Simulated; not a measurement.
Single-point calculation, with input and output: W$_{6}$S$_{13}$ (charge −1) (part 1 of 2)

The run: single-point calculation of W$_{6}$S$_{13}$ (defect cell, 38 atoms in the cell, total charge −1). Method and program: DFT, RPBE, plane waves, PAW, spin-polarised.

The structure derives from a Materials Project entry. Figures and captions count atoms from 1; the log counts them from 0 in places.

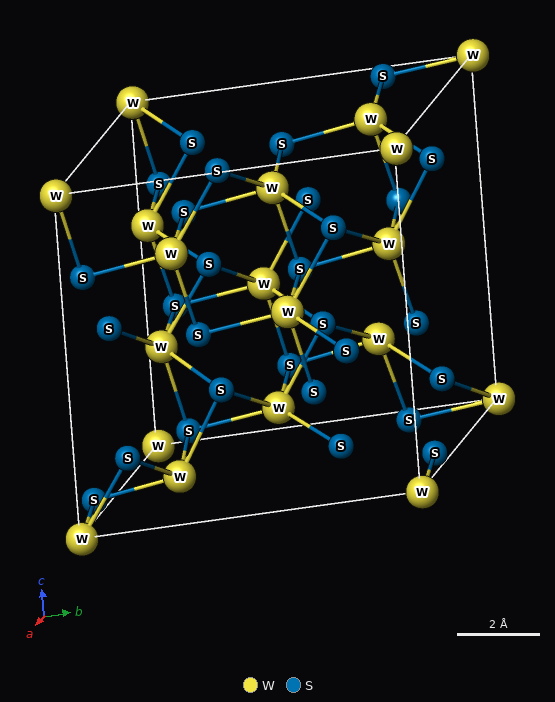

*The structure (ball-and-stick view of the cell of the calculation, seen slightly off an axis). An atom can appear more than once, as a periodic image.*

## The input
```yaml
crystal:
  lattice:
    - [1.5938737115, -6.4415639148, -7.4744429926]
    - [-6.375494846, 1.8404468328, -7.4744429926]
    - [4.7816211345, 4.601117082, -7.4744429926]
  atoms:
    - { symbol: W, position: [0.848614999, 0.6166252705, 0.5347662904] }
    - { symbol: W, position: [0.6997638658, 0.2312299902, 0.0680257167] }
    - { symbol: W, position: [0.5342678746, 0.8496153218, 0.6159903547] }
    - { symbol: W, position: [0.388472604, 0.4579459395, 0.1529139956] }
    - { symbol: W, position: [0.0757509629, 0.6875949353, 0.2367329066] }
    - { symbol: W, position: [0.9230044277, 0.3098565777, 0.7665089814] }
    - { symbol: W, position: [0.6141634715, 0.5429906096, 0.842428124] }
    - { symbol: W, position: [0.4588970899, 0.1479036683, 0.3920500039] }
    - { symbol: W, position: [0.3042035763, 0.7685639433, 0.9267737654] }
    - { symbol: W, position: [0.1539573511, 0.3848237928, 0.460731623] }
    - { symbol: W, position: [0.9970758498, 1.0052067806, 0.9970686178] }
    - { symbol: W, position: [0.2291919545, 0.0781525871, 0.6919833925] }
    - { symbol: S, position: [0.3653432483, 0.5194739895, 0.9043827452] }
    - { symbol: S, position: [0.4495464219, 0.2065059471, 0.1366151598] }
    - { symbol: S, position: [0.2849922889, 0.8272957858, 0.6776227985] }
    - { symbol: S, position: [0.1394347112, 0.4390461055, 0.2107250647] }
    - { symbol: S, position: [0.9810973003, 0.0606356531, 0.7473362611] }
    - { symbol: S, position: [0.6730855833, 0.2950123601, 0.8207796233] }
    - { symbol: S, position: [0.5115964049, 0.906894717, 0.3708994436], spin: 0.5 }
    - { symbol: S, position: [0.2082217432, 0.136227146, 0.4438157603] }
    - { symbol: S, position: [0.0533664058, 0.752837628, 0.9856130927] }
    - { symbol: S, position: [0.9046164882, 0.3663108076, 0.5181795961] }
    - { symbol: S, position: [0.7517073532, 0.9898446144, 0.0459729603], spin: 0.5 }
    - { symbol: S, position: [0.5966552088, 0.6017372346, 0.5923473765] }
    - { symbol: S, position: [0.8317344413, 0.6716405558, 0.2890871208], spin: 0.5 }
    - { symbol: S, position: [0.5055014789, 0.659521548, 0.0447266956] }
    - { symbol: S, position: [0.5872921282, 0.3437787282, 0.2742940643] }
    - { symbol: S, position: [0.424496311, 0.9671218397, 0.8175197293] }
    - { symbol: S, position: [0.2801870775, 0.5788840537, 0.3509447889] }
    - { symbol: S, position: [0.1212764519, 0.2007717621, 0.8875445578] }
    - { symbol: S, position: [0.8133704768, 0.435031021, 0.9614164072] }
    - { symbol: S, position: [0.6516407504, 0.0467355657, 0.5108763963], spin: 0.5 }
    - { symbol: S, position: [0.3493097593, 0.2766495985, 0.5843290619] }
    - { symbol: S, position: [0.1919786916, 0.8915627812, 0.1239377952] }
    - { symbol: S, position: [0.045161775, 0.506218054, 0.6587571546] }
    - { symbol: S, position: [0.8925367817, 0.1304390159, 0.1874245573], spin: 0.5 }
    - { symbol: S, position: [0.7359098943, 0.7409764018, 0.7320267685] }
    - { symbol: S, position: [0.9715713269, 0.8090988155, 0.4282565381], spin: 0.5 }
  host:
    lattice:
      - [1.5938737115, 0.9202234164, 7.4744429926]
      - [-1.5938737115, 0.9202234164, 7.4744429926]
      - [0.0, -1.8404468328, 7.4744429926]
    atoms:
      - { symbol: W, position: [0.0006774473, 0.0006774473, 0.0006774473] }
      - { symbol: S, position: [0.4040743331, 0.4040743331, 0.4040743331] }
      - { symbol: S, position: [0.2639482196, 0.2639482196, 0.2639482196] }
total_charge: -1
basis:
  xc_grid: 2
kpoints:
  mp_grid: { grid: [2, 2, 2], shift: [0.5, 0.5, 0.5] }
hamiltonian:
  xc: rpbe
scf:
  occupations: { method: gaussian, width: 0.01 }
output:
  forces: true
  eigenvalues: true
magnetization:
  spin_polarized: true
```

Command:
```bash
dft run input.yaml --threads 4 --pin off --max-ram 10240MiB --backend cpu --events-out ev --progress --plain --runs-dir out
```

## Log
```
Engine: dft, aarch64-unknown-linux-gnu
Pseudopotentials: kind: paw
Pseudopotential: W, paw, valence charge 14, recommended cutoff 420 eV (normal), W.paw
Pseudopotential: S, paw, valence charge 6, recommended cutoff 420 eV (normal), S.paw
Functional definition: RPBE
  parameter kappa = 0.804
  parameter beta = 0.06672455060314922
  exchange = rpbe_x(kappa = kappa, mu = beta*pi^2/3)
  correlation = pbe_c(beta = beta)
Crystal: 38 atoms, lattice volume = 855.107 Å³
Basis set: ecut = 420 eV, 16705 PW (Γ), exchange–correlation on 144×144×144 points (8 copies of the dense FFT grid, shifted against one another)
Bands: 202, of which v1, the nominal top of the filled ones, is band 163 counted from 1 (162 counted from 0)
Symmetry: 1 space group operations
Space group: P1 (ITA 1), of the structure as read, at distance tolerance 9.5e-5 Å
Magnetic group: BNS 1.1 (UNI 1), of the structure as read, at distance tolerance 9.5e-5 Å
k-points: 4 of 8 (time reversal used)
Non-local potential: W, projectors of the file, l = 0: 3, l = 1: 2, l = 2: 2, l = 3: 1
Non-local potential: S, projectors of the file, l = 0: 2, l = 1: 2, l = 2: 2
PAW form: soft (Blöchl's): semilocal exchange-correlation on the pseudo side does not see the compensation charge
PAW frozen core: W, regenerated for the run's functional, and the local potential with it (the file was generated under x = pbe(κ = 0.804, μ = 0.2195149727645171), c = pbe(β = 0.06672455060314922))
PAW frozen core: S, regenerated for the run's functional, and the local potential with it (the file was generated under x = pbe(κ = 0.804, μ = 0.2195149727645171), c = pbe(β = 0.06672455060314922))
PAW one-centre angular grid: W, 590 points (default); XC on 64 Gauss nodes
PAW one-centre angular grid: S, 110 points (default); XC on 64 Gauss nodes
Initial density: superposition of atomic densities (chi_scale 0.1, normalization cell)
Starting moments: Σ|m| = 3 μB on 6 of 38 sites
Initial wavefunctions: pseudopotential atomic-orbital guess
Functional: x = rpbe, c = pbe(β = 0.06672455060314922)
SCF iter   1: F=—  HF=-148331.578680 eV  |F-HF|=—  |Δ(HF+E_count)|=         —  Δρ=2.43e-2 (↑2.23e-2 ↓2.43e-2)  dr2=2.07e1  dr2_m=2.04e-1  M=0.500 μB ∫|m|=0.621 μB  β_m=0.30  ethr=3.10e-3  ⟨swp⟩=7.0  Hψ=6688  notcnv=0  defer=18
Mixer restart at iter 1: flushing history
preconditioner: auto → Resta (q_TF=auto, 2.322 Å⁻¹)  ε∞=6.0  [insulator: Δε(μ)=0.023 eV  Ē_g=8.596 eV  σ=0.010 eV  W_gap=0.89  n_scr=172 (ndim 8)  ℏωp=19.2 eV  f_vac=0.164  D(μ)=8.00/eV (n_scr^D=32)  ε∞_Penn≈6.0]
spin=Collinear: Resta preconditioning applied to the charge; magnetization (m = ρ↑ − ρ↓) channel mixes plain (no charge-response kernel on spin).
SCF iter   2: F=—  HF=-148331.019252 eV  |F-HF|=—  |Δ(HF+E_count)|=   5.59e-1  Δρ=1.56e-2 (↑1.39e-2 ↓1.56e-2)  dr2=6.94e0  dr2_m=1.05e-1  M=0.645 μB ∫|m|=0.727 μB  β_m=0.48  ethr=3.10e-3  ⟨swp⟩=3.0  Hψ=2801  notcnv=0  defer=251
preconditioner: auto → none  [metal: Δε(μ)=0.008 eV  Ē_g=8.374 eV  σ=0.010 eV  W_gap=0.42  n_scr=172 (ndim 8)  ℏωp=19.2 eV  f_vac=0.167  D(μ)=24.70/eV (n_scr^D=160)]
SCF iter   3: F=—  HF=-148332.799550 eV  |F-HF|=—  |Δ(HF+E_count)|=    1.78e0  Δρ=8.90e-3 (↑8.23e-3 ↓8.90e-3)  dr2=7.55e0  dr2_m=1.92e-2  M=0.918 μB ∫|m|=0.971 μB  β_m=0.38  ethr=2.14e-3  ⟨swp⟩=3.0  Hψ=2496  notcnv=0  defer=251
SCF iter   4: F=—  HF=-148331.957735 eV  |F-HF|=—  |Δ(HF+E_count)|=   8.42e-1  Δρ=3.18e-3 (↑3.15e-3 ↓3.18e-3)  dr2=3.98e-1  dr2_m=9.18e-3  M=1.000 μB ∫|m|=1.055 μB  β_m=0.44  ethr=2.14e-3  ⟨swp⟩=3.0  Hψ=2414  notcnv=0  defer=255
SCF iter   5: F=—  HF=-148332.162351 eV  |F-HF|=—  |Δ(HF+E_count)|=   2.05e-1  Δρ=3.68e-3 (↑3.68e-3 ↓3.06e-3)  dr2=2.08e0  dr2_m=4.17e-3  M=1.000 μB ∫|m|=1.084 μB  β_m=0.44  ethr=1.23e-4  ⟨swp⟩=3.9  Hψ=2457  notcnv=0  defer=255
SCF iter   6: F=—  HF=-148331.975936 eV  |F-HF|=—  |Δ(HF+E_count)|=   1.86e-1  Δρ=1.19e-3 (↑1.01e-3 ↓1.19e-3)  dr2=1.27e-1  dr2_m=2.01e-3  M=1.000 μB ∫|m|=1.129 μB  β_m=0.36  ethr=1.23e-4  ⟨swp⟩=3.2  Hψ=2480  notcnv=0  defer=256
SCF iter   7: F=—  HF=-148331.973460 eV  |F-HF|=—  |Δ(HF+E_count)|=   2.48e-3  Δρ=8.20e-4 (↑7.94e-4 ↓8.20e-4)  dr2=7.20e-2  dr2_m=1.26e-3  M=1.000 μB ∫|m|=1.134 μB  β_m=0.27  ethr=3.92e-5  ⟨swp⟩=3.0  Hψ=2262  notcnv=0  defer=256
SCF iter   8: F=—  HF=-148331.967505 eV  |F-HF|=—  |Δ(HF+E_count)|=   5.95e-3  Δρ=4.25e-4 (↑4.09e-4 ↓4.25e-4)  dr2=4.31e-3  dr2_m=7.82e-4  M=1.000 μB ∫|m|=1.151 μB  β_m=0.32  ethr=2.21e-5  ⟨swp⟩=2.6  Hψ=1859  notcnv=0  defer=256
SCF iter   9: F=—  HF=-148331.969372 eV  |F-HF|=—  |Δ(HF+E_count)|=   1.87e-3  Δρ=3.53e-4 (↑3.53e-4 ↓2.70e-4)  dr2=5.07e-3  dr2_m=4.08e-4  M=1.000 μB ∫|m|=1.171 μB  β_m=0.32  ethr=1.32e-6  ⟨swp⟩=2.0  Hψ=2426  notcnv=0  defer=256
SCF iter  10: F=—  HF=-148331.969812 eV  |F-HF|=—  |Δ(HF+E_count)|=   4.40e-4  Δρ=2.23e-4 (↑2.11e-4 ↓2.23e-4)  dr2=1.03e-3  dr2_m=2.63e-4  M=1.000 μB ∫|m|=1.180 μB  β_m=0.31  ethr=1.32e-6  ⟨swp⟩=2.0  Hψ=2246  notcnv=0  defer=256
SCF iter  11: F=—  HF=-148331.970400 eV  |F-HF|=—  |Δ(HF+E_count)|=   5.88e-4  Δρ=1.63e-4 (↑1.62e-4 ↓1.63e-4)  dr2=1.30e-3  dr2_m=1.23e-4  M=1.000 μB ∫|m|=1.193 μB  β_m=0.24  ethr=3.16e-7  ⟨swp⟩=2.0  Hψ=2384  notcnv=0  defer=256
SCF iter  12: F=—  HF=-148331.970461 eV  |F-HF|=—  |Δ(HF+E_count)|=   6.14e-5  Δρ=9.95e-5 (↑9.95e-5 ↓9.26e-5)  dr2=7.38e-5  dr2_m=6.09e-5  M=1.000 μB ∫|m|=1.202 μB  β_m=0.24  ethr=3.16e-7  ⟨swp⟩=2.0  Hψ=2103  notcnv=0  defer=256
SCF iter  13: F=—  HF=-148331.970558 eV  |F-HF|=—  |Δ(HF+E_count)|=   9.63e-5  Δρ=6.61e-5 (↑6.61e-5 ↓6.49e-5)  dr2=6.07e-5  dr2_m=2.57e-5  M=1.000 μB ∫|m|=1.210 μB  β_m=0.24  ethr=2.27e-8  ⟨swp⟩=2.0  Hψ=2697  notcnv=0  defer=256
SCF iter  14: F=—  HF=-148331.970594 eV  |F-HF|=—  |Δ(HF+E_count)|=   3.63e-5  Δρ=4.96e-5 (↑4.96e-5 ↓3.23e-5)  dr2=5.33e-5  dr2_m=8.23e-6  M=1.000 μB ∫|m|=1.217 μB  β_m=0.22  ethr=1.87e-8  ⟨swp⟩=2.1  Hψ=2432  notcnv=0  defer=256
SCF iter  15: F=—  HF=-148331.970598 eV  |F-HF|=—  |Δ(HF+E_count)|=   4.15e-6  Δρ=2.94e-5 (↑2.74e-5 ↓2.94e-5)  dr2=1.64e-5  dr2_m=3.27e-6  M=1.000 μB ∫|m|=1.221 μB  β_m=0.23  ethr=1.64e-8  ⟨swp⟩=2.0  Hψ=2136  notcnv=0  defer=256
SCF iter  16: F=—  HF=-148331.970605 eV  |F-HF|=—  |Δ(HF+E_count)|=   7.05e-6  Δρ=1.90e-5 (↑1.90e-5 ↓1.56e-5)  dr2=5.65e-6  dr2_m=1.37e-6  M=1.000 μB ∫|m|=1.223 μB  β_m=0.23  ethr=5.06e-9  ⟨swp⟩=2.0  Hψ=2315  notcnv=0  defer=256
SCF iter  17: F=—  HF=-148331.970608 eV  |F-HF|=—  |Δ(HF+E_count)|=   2.90e-6  Δρ=1.23e-5 (↑1.23e-5 ↓1.21e-5)  dr2=1.17e-6  dr2_m=6.79e-7  M=1.000 μB ∫|m|=1.224 μB  β_m=0.36  ethr=1.74e-9  ⟨swp⟩=2.0  Hψ=2079  notcnv=0  defer=256
SCF iter  18: F=—  HF=-148331.970611 eV  |F-HF|=—  |Δ(HF+E_count)|=   2.53e-6  Δρ=8.52e-6 (↑8.32e-6 ↓8.52e-6)  dr2=2.52e-6  dr2_m=2.93e-7  M=1.000 μB ∫|m|=1.224 μB  β_m=0.37  ethr=3.60e-10  ⟨swp⟩=2.0  Hψ=2476  notcnv=0  defer=256
SCF iter  19: F=—  HF=-148331.970612 eV  |F-HF|=—  |Δ(HF+E_count)|=   1.08e-6  Δρ=1.03e-5 (↑1.03e-5 ↓6.41e-6)  dr2=5.22e-6  dr2_m=2.63e-7  M=1.000 μB ∫|m|=1.225 μB  β_m=0.29  ethr=3.60e-10  ⟨swp⟩=2.0  Hψ=2329  notcnv=0  defer=256
SCF iter  20: F=—  HF=-148331.970612 eV  |F-HF|=—  |Δ(HF+E_count)|=   2.88e-7  Δρ=6.12e-6 (↑6.12e-6 ↓4.93e-6)  dr2=2.19e-6  dr2_m=1.16e-7  M=1.000 μB ∫|m|=1.225 μB  β_m=0.23  ethr=3.60e-10  ⟨swp⟩=2.0  Hψ=2288  notcnv=0  defer=256
SCF iter  21: F=—  HF=-148331.970612 eV  |F-HF|=—  |Δ(HF+E_count)|=   1.69e-8  Δρ=3.39e-6 (↑3.39e-6 ↓2.58e-6)  dr2=1.64e-7  dr2_m=5.20e-8  M=1.000 μB ∫|m|=1.225 μB  β_m=0.24  ethr=3.60e-10  ⟨swp⟩=2.0  Hψ=2084  notcnv=0  defer=256
SCF iter  22: F=—  HF=-148331.970612 eV  |F-HF|=—  |Δ(HF+E_count)|=   3.34e-8  Δρ=2.38e-6 (↑2.38e-6 ↓1.83e-6)  dr2=3.15e-8  dr2_m=2.76e-8  M=1.000 μB ∫|m|=1.225 μB  β_m=0.33  ethr=5.03e-11  ⟨swp⟩=2.0  Hψ=2321  notcnv=0  defer=256
SCF iter  23: F=—  HF=-148331.970612 eV  |F-HF|=—  |Δ(HF+E_count)|=   3.76e-8  Δρ=1.69e-6 (↑1.69e-6 ↓1.60e-6)  dr2=7.50e-8  dr2_m=1.44e-8  M=1.000 μB ∫|m|=1.225 μB  β_m=0.32  ethr=9.70e-12  ⟨swp⟩=2.0  Hψ=2856  notcnv=0  defer=256
SCF iter  24: F=—  HF=-148331.970612 eV  |F-HF|=—  |Δ(HF+E_count)|=   1.04e-8  Δρ=1.75e-6 (↑1.75e-6 ↓1.04e-6)  dr2=6.04e-8  dr2_m=1.04e-8  M=1.000 μB ∫|m|=1.225 μB  β_m=0.31  ethr=9.70e-12  ⟨swp⟩=2.0  Hψ=2322  notcnv=0  defer=256
SCF iter  25: F=—  HF=-148331.970612 eV  |F-HF|=—  |Δ(HF+E_count)|=   1.75e-8  Δρ=9.49e-7 (↑9.49e-7 ↓8.34e-7)  dr2=1.37e-8  dr2_m=3.98e-9  M=1.000 μB ∫|m|=1.226 μB  β_m=0.36  ethr=9.70e-12  ⟨swp⟩=2.0  Hψ=2451  notcnv=0  defer=256
SCF iter  26: F=—  HF=-148331.970612 eV  |F-HF|=—  |Δ(HF+E_count)|=   1.11e-8  Δρ=6.54e-7 (↑6.54e-7 ↓5.06e-7)  dr2=4.47e-9  dr2_m=1.81e-9  M=1.000 μB ∫|m|=1.226 μB  β_m=0.43  ethr=4.23e-12  ⟨swp⟩=2.0  Hψ=2344  notcnv=0  defer=256
SCF iter  27: F=—  HF=-148331.970612 eV  |F-HF|=—  |Δ(HF+E_count)|=   4.60e-9  Δρ=5.76e-7 (↑5.76e-7 ↓3.23e-7)  dr2=1.30e-8  dr2_m=7.81e-10  M=1.000 μB ∫|m|=1.226 μB  β_m=0.34  ethr=1.38e-12  ⟨swp⟩=9.6  Hψ=7109  notcnv=0
SCF iter  28: F=-148331.970612 eV  HF=-148331.970612 eV  |F-HF|=2.62e-9  |Δ(HF+E_count)|=  5.82e-11  Δρ=2.99e-7 (↑2.49e-7 ↓2.99e-7)  dr2=3.63e-9  dr2_m=2.32e-10  M=1.000 μB ∫|m|=1.226 μB  ethr=1.38e-12  ⟨swp⟩=3.0  Hψ=2976  notcnv=0
SCF 1 converged in 28 iterations: F = -148331.970612 eV  dr2 = 3.63e-9
  greatest PAW one-centre occupation: 0.999 electrons in one spin orbital (limit 2), on the W atom at site 0 (counted from 0), in its partial waves of l = 0
```

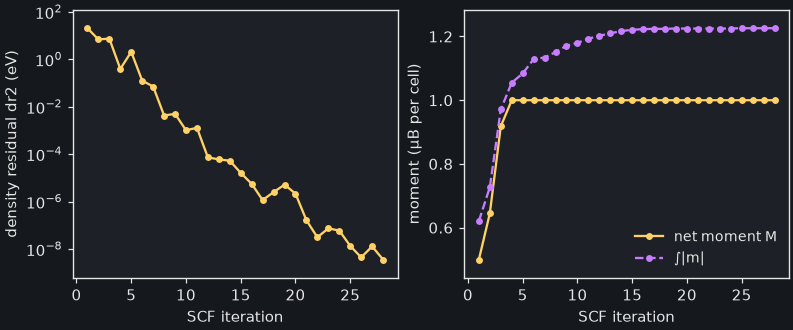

*Convergence of the self-consistent field: density residual dr2 and magnetic moment against the SCF iteration.*

The residual falls unevenly and jumps up by a factor of two or more 5 times on the way down. The net moment goes from 0.5 to 1.0 μB per cell.

```
SCF converged after 28 iterations
Magnetization: 1.0000 μB (163.0000 up, 162.0000 down)
Absolute magnetization: 1.2279 μB (∫|ρ↑−ρ↓|, with the PAW one-centre terms)
Spin contamination: 0.0061 ħ² per cell (⟨S²⟩ above its minimum at these occupations)
Per-site moments (μB) at R_I (Å): [(0.14228729515599364, 0.9816775824811608), (0.008122948236890162, 0.973802241339896), (0.0960821110962211, 0.9839867001679818), (0.000823973181157719, 0.9962856074966205), (0.11159067829792359, 0.9752742792029023), (0.007411450482304794, 0.9936538681125051), (0.005368333124835839, 0.9953396255526598), (0.05601321506714941, 0.9704473358301285), (7.772291268546589e-5, 0.9964546244004273), (0.00042610978109682083, 0.9939431891827701), (0.019510097970632845, 0.9812702250218773), (0.008623886638622416, 0.992115070476619), (0.0015183428555586064, 0.9985487063255881), (0.00666882296384527, 1.000733279209085), (0.0012209863055227732, 0.9968490188765949), (0.0028398538690606965, 0.9963140264424155), (-0.0008293119589171475, 0.992115070476619), (0.00206817607653162, 0.9955537579505072), (0.014495658323748727, 0.9704473358301285), (0.0015295372097697704, 0.9939431891827701), (0.003314959794516967, 0.9986864243674425), (0.0032618377279525286, 0.9936538681125051), (0.03600084827291958, 0.973802241339896), (0.0007754948907293226, 0.9962479951483069), (-0.009174848969410154, 0.9752742792029023), (0.001510190323726047, 0.9985817358537956), (0.006670962898303224, 1.0004240582331243), (0.001372501603159404, 0.9964546244004273), (0.002824632114840917, 0.9962856074966205), (-0.0008332368758446133, 0.9921431938183323), (0.0020226891131858516, 0.9953396255526598), (0.01993486971811008, 0.9727468345625039), (0.0015233455935589368, 0.9939844513260858), (0.0032156081259823296, 0.998763357614149), (0.0030319900676582107, 0.9936920444117213), (0.03833434017532496, 0.9743807273649676), (0.0006365869926606366, 0.9963126401082433), (-0.00883723084092373, 0.9753958288407263)]
Free energy (F): -148331.970612 eV
Harris-Foulkes:  -148331.970612 eV  (|F-HF|=2.62e-9)
Internal energy: -148331.970612 eV  (E = F + TS)
E sigma→0 (E₀):  -148331.970612 eV
Fermi energy:    8.006360 eV
--- Per-component energies (eV) ---
  E_band       = -3330.635274
  E_kinetic    = 8207.080261
  E_local      = -33761.912455  (includes V_loc(G=0)·N_el)
  E_nonlocal   = 725.955636
  E_hartree    = 14131.691723
  E_xc         = -5751.108501
  E_vxc        = -5153.122788  (∫ρ·V_xc dr)
  E_paw        = -118590.527892  (= ΣΔE_a)
  E_vpaw       = -1612.018214  (= ΣTr[D̂ρ^β])
  E_aug_tail   = -0.000708  (compensation charges beyond the density's cutoff)
  E_ewald      = -13291.987012
  E_core_change = -1.161664  (= ΣΔE_core)
  E_smearing   = -0.000000  (= −TS)
  E_closure    = -0.000000  (closes the sum)
  E_deformation_potential = -13.859732  (in the stress; not in F)
  Σ components = -148331.970612   (vs F -148331.970612, Δ=0.00e0)
```

Run time: the run behind this (38 atoms in its input) took 3.2 min on 4 threads of Arm Neoverse V1, with a peak memory of 3.6 GiB. The machine was shared with other jobs. The program was a development build.
